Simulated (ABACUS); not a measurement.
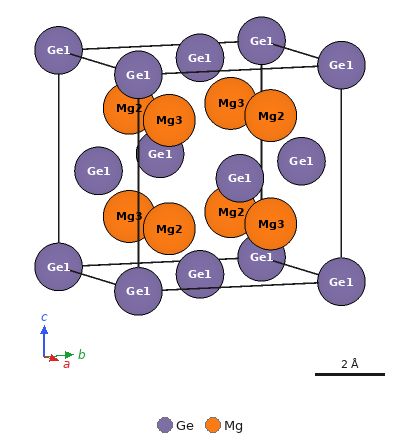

Fig. 1: The structure as given in the input (spheres-only view of the cell 4 times as large as that of the calculation, set on its symmetry axes, seen slightly off an axis; atoms are numbered from 1 in the order of the input). An atom can appear more than once, as a periodic image.

## Band-structure run, with input and output: Mg₂Ge (part 1 of 2)

The run: band-structure run of Mg₂Ge (Fm-3m, 3 atoms in the cell). Method and program: Kohn-Sham DFT of a periodic cell, LDA, PseudoDojo NC SR 0.4.1 LDA stringent, no spin polarisation (ABACUS 3.10.1).

The structure derives from an entry of the Crystallography Open Database. It belongs to a series of runs on one base structure; here: bands on the converged density.

## What the program printed
```
ABACUS v3.10.1

               Atomic-orbital Based Ab-initio Computation at UStc

 ------------------------------------------------------------------------------------

 READING GENERAL INFORMATION
                           global_out_dir = OUT.Mg2Ge/
                           global_in_card = INPUT
                               pseudo_dir = ./
                              orbital_dir =
                                    DSIZE = 4
                                    GSIZE = 1

 READING UNITCELL INFORMATION
                                    ntype = 2
                  lattice constant (Bohr) = 1.88973
              lattice constant (Angstrom) = 1

 READING ATOM TYPE 1
                               atom label = Ge
                      L=0, number of zeta = 1
                      L=1, number of zeta = 1
                      L=2, number of zeta = 1
             number of atom for this type = 1

 READING ATOM TYPE 2
                               atom label = Mg
                      L=0, number of zeta = 1
                      L=1, number of zeta = 1
                      L=2, number of zeta = 1
             number of atom for this type = 2

                        TOTAL ATOM NUMBER = 3
DIRECT COORDINATES
    atom                   x                   y                   z     mag                  vx                  vy                  vz
taud_Ge1            0.0000000000        0.0000000000        0.0000000000  0.0000        0.0000000000        0.0000000000        0.0000000000
taud_Mg1            0.7500000000        0.7500000000        0.7500000000  0.0000        0.0000000000        0.0000000000        0.0000000000
taud_Mg2            0.2500000000        0.2500000000        0.2500000000  0.0000        0.0000000000        0.0000000000        0.0000000000

                          Volume (Bohr^3) = 437.714
                             Volume (A^3) = 64.8624

 Lattice vectors: (Cartesian coordinate: in unit of a_0)
                   +0              +3.189              +3.189
               +3.189                  +0              +3.189
               +3.189              +3.189                  +0
 Reciprocal vectors: (Cartesian coordinate: in unit of 2 pi/a_0)
            -0.156789           +0.156789           +0.156789
            +0.156789           -0.156789           +0.156789
            +0.156789           +0.156789           -0.156789
 The esolver type has been set to : ksdft_pw

                PAO radial cut off (Bohr) = 7

 Read in pseudopotential file is Ge.upf
                     pseudopotential type = NC
          exchange-correlation functional = SLA PW NOGXNOGC
                 nonlocal core correction = 1
                        valence electrons = 22
                                     lmax = 2
                           number of zeta = 5
                     number of projectors = 6
                           L of projector = 0
                           L of projector = 0
                           L of projector = 1
                           L of projector = 1
                           L of projector = 2
                           L of projector = 2
 XC functional updated to : pz
          exchange-correlation functional = PZ
                PAO radial cut off (Bohr) = 7

 Read in pseudopotential file is Mg.upf
                     pseudopotential type = NC
          exchange-correlation functional = SLAPWNOGXNOGC
                 nonlocal core correction = 0
                        valence electrons = 10
                                     lmax = 1
                           number of zeta = 3
                     number of projectors = 4
                           L of projector = 0
                           L of projector = 0
                           L of projector = 1
                           L of projector = 1
 XC functional updated to : pz
          exchange-correlation functional = PZ
     initial pseudo atomic orbital number = 23

 SETUP THE ELECTRONS NUMBER
            electron number of element Ge = 22
      total electron number of element Ge = 22
            electron number of element Mg = 10
      total electron number of element Mg = 20
            AUTOSET number of electrons:  = 42
                           occupied bands = 21
                                   NBANDS = 32
                                   NLOCAL = 27

%%%%%%%%%%%%%%%%%%%%%%%%%%%%%%%%%%%%%%%%%%%%%%%%%%%%%%%%%%%%%%%%%%%%%%%%%%%%%%%%%%%%%%%%%%%%%%%%%%%%%%%%%%
 Warning: the number of valence electrons in pseudopotential > 4 for Ge: [Ar] 3d10 4s2 4p2
 Warning: the number of valence electrons in pseudopotential > 2 for Mg: [Ne] 3s2
 Pseudopotentials with additional electrons can yield (more) accurate outcomes, but may be less efficient.
 If you're confident that your chosen pseudopotential is appropriate, you can safely ignore this warning.
%%%%%%%%%%%%%%%%%%%%%%%%%%%%%%%%%%%%%%%%%%%%%%%%%%%%%%%%%%%%%%%%%%%%%%%%%%%%%%%%%%%%%%%%%%%%%%%%%%%%%%%%%%

 SETUP THE PLANE WAVE BASIS
 energy cutoff for charge/potential (unit:Ry) = 496
            fft grid for charge/potential = [ 64, 64, 64 ]
                        fft grid division = [ 1, 1, 1 ]
        big fft grid for charge/potential = [ 64, 64, 64 ]
                                     nbxx = 262144
                                     nrxx = 262144

 SETUP PLANE WAVES FOR CHARGE/POTENTIAL
                    number of plane waves = 81547
                         number of sticks = 2491

 PARALLEL PW FOR CHARGE/POTENTIAL
     PROC   COLUMNS(POT)             PW
        1           2491          81547
 --------------- sum -------------------
        1           2491          81547
                            number of |g| = 610
                                  max |g| = 44.839
                                  min |g| = 0

----------- Double Check Mixing Parameters Begin ------------
mixing_type: broyden
mixing_beta: 0.7
mixing_gg0: 1
mixing_gg0_min: 0.1
mixing_ndim: 8
----------- Double Check Mixing Parameters End ------------

 SETUP K-POINTS
                                    nspin = 1
                                   nkstot = 102
K-POINTS DIRECT COORDINATES
 KPOINTS    DIRECT_X    DIRECT_Y    DIRECT_Z  WEIGHT
       1  0.00000000  0.00000000  0.00000000  1.0000
       2  0.05000000  0.00000000  0.05000000  1.0000
       3  0.10000000  0.00000000  0.10000000  1.0000
       4  0.15000000  0.00000000  0.15000000  1.0000
       5  0.20000000  0.00000000  0.20000000  1.0000
       6  0.25000000  0.00000000  0.25000000  1.0000
       7  0.30000000  0.00000000  0.30000000  1.0000
       8  0.35000000  0.00000000  0.35000000  1.0000
       9  0.40000000  0.00000000  0.40000000  1.0000
      10  0.45000000  0.00000000  0.45000000  1.0000
      11  0.50000000  0.00000000  0.50000000  1.0000
      12  0.50000000  0.02500000  0.52500000  1.0000
      13  0.50000000  0.05000000  0.55000000  1.0000
      14  0.50000000  0.07500000  0.57500000  1.0000
      15  0.50000000  0.10000000  0.60000000  1.0000
      16  0.50000000  0.12500000  0.62500000  1.0000
      17  0.50000000  0.15000000  0.65000000  1.0000
      18  0.50000000  0.17500000  0.67500000  1.0000
      19  0.50000000  0.20000000  0.70000000  1.0000
      20  0.50000000  0.22500000  0.72500000  1.0000
      21  0.50000000  0.25000000  0.75000000  1.0000
      22  0.48750000  0.26250000  0.75000000  1.0000
      23  0.47500000  0.27500000  0.75000000  1.0000
      24  0.46250000  0.28750000  0.75000000  1.0000
      25  0.45000000  0.30000000  0.75000000  1.0000
      26  0.43750000  0.31250000  0.75000000  1.0000
      27  0.42500000  0.32500000  0.75000000  1.0000
      28  0.41250000  0.33750000  0.75000000  1.0000
      29  0.40000000  0.35000000  0.75000000  1.0000
      30  0.38750000  0.36250000  0.75000000  1.0000
[... 72 further k points ...]

           k-point number in this process = 26
       minimum distributed K point number = 25

[... K-POINTS CARTESIAN COORDINATES: 26 rows ...]

[... K-POINTS DIRECT COORDINATES: 26 rows ...]

 SETUP PLANE WAVES FOR WAVE FUNCTIONS
     energy cutoff for wavefunc (unit:Ry) = 124
              fft grid for wave functions = [ 64, 64, 64 ]
                    number of plane waves = 11935
                         number of sticks = 685

 PARALLEL PW FOR WAVE FUNCTIONS
     PROC   COLUMNS(POT)             PW
        1            685          11935
 --------------- sum -------------------
        1            685          11935

 SETUP NONLOCAL PSEUDOPOTENTIALS IN PLANE WAVE BASIS
 Ge non-local projectors:
 projector 1 L=0
 projector 2 L=0
 projector 3 L=1
 projector 4 L=1
 projector 5 L=2
 projector 6 L=2
 Mg non-local projectors:
 projector 1 L=0
 projector 2 L=0
 projector 3 L=1
 projector 4 L=1
      TOTAL NUMBER OF NONLOCAL PROJECTORS = 34

 Init Non-Local PseudoPotential table :
 Init Non-Local-Pseudopotential done.

                                     npwx = 10253

 Make real space PAO into reciprocal space.
       max mesh points in Pseudopotential = 701
     dq(describe PAO in reciprocal space) = 0.01
                                    max q = 1341

 number of pseudo atomic orbitals for Ge is 5
WARNING: norm of atomic wavefunction # 4 of atomic type Ge is 0.999925, renormalized
WARNING: norm of atomic wavefunction # 5 of atomic type Ge is 0.995752, renormalized

 number of pseudo atomic orbitals for Mg is 3
WARNING: norm of atomic wavefunction # 3 of atomic type Mg is 0.994588, renormalized

 -------------------------------------------
 NONSELF-CONSISTENT
 -------------------------------------------
                                 init_chg = file
 try to read charge from file
 Read in the charge density: OUT.Mg2Ge//Mg2Ge-CHARGE-DENSITY.restart

 PW ALGORITHM --------------- ION=   1  ELEC=   1--------------------------------

 k(1/102) Iter steps (avg)=9 threshold=1e-07
 k(2/102) Iter steps (avg)=9 threshold=1e-07
 k(3/102) Iter steps (avg)=10 threshold=1e-07

 k(4/102) Iter steps (avg)=10 threshold=1e-07

 k(5/102) Iter steps (avg)=13 threshold=1e-07

 k(6/102) Iter steps (avg)=12 threshold=1e-07
 k(7/102) Iter steps (avg)=11 threshold=1e-07
 k(8/102) Iter steps (avg)=12 threshold=1e-07
 k(9/102) Iter steps (avg)=12 threshold=1e-07
 k(10/102) Iter steps (avg)=13 threshold=1e-07
 k(11/102) Iter steps (avg)=15 threshold=1e-07
 k(12/102) Iter steps (avg)=14 threshold=1e-07
 k(13/102) Iter steps (avg)=13 threshold=1e-07
 k(14/102) Iter steps (avg)=13 threshold=1e-07
 k(15/102) Iter steps (avg)=13 threshold=1e-07
 k(16/102) Iter steps (avg)=13 threshold=1e-07
 k(17/102) Iter steps (avg)=14 threshold=1e-07
 k(18/102) Iter steps (avg)=13 threshold=1e-07
 k(19/102) Iter steps (avg)=13 threshold=1e-07
 k(20/102) Iter steps (avg)=14 threshold=1e-07
 k(21/102) Iter steps (avg)=12 threshold=1e-07
 k(22/102) Iter steps (avg)=14 threshold=1e-07
 k(23/102) Iter steps (avg)=13 threshold=1e-07
 k(24/102) Iter steps (avg)=13 threshold=1e-07
 k(25/102) Iter steps (avg)=14 threshold=1e-07
 k(26/102) Iter steps (avg)=15 threshold=1e-07
[... levels at 26 k points of this process ...]

 Density error is 0.00000000000
                          Error Threshold = 1.00000000000e-07
----------------------------------------------------------
     Energy           Rydberg                 eV
```

The ABACUS run behind this: 3 atoms in its input, one SCF iteration, on 4 MPI ranks of Intel Xeon 6975P-C (Granite Rapids). Launch command: `OMP_NUM_THREADS=1 mpirun -np 4 abacus > log`.
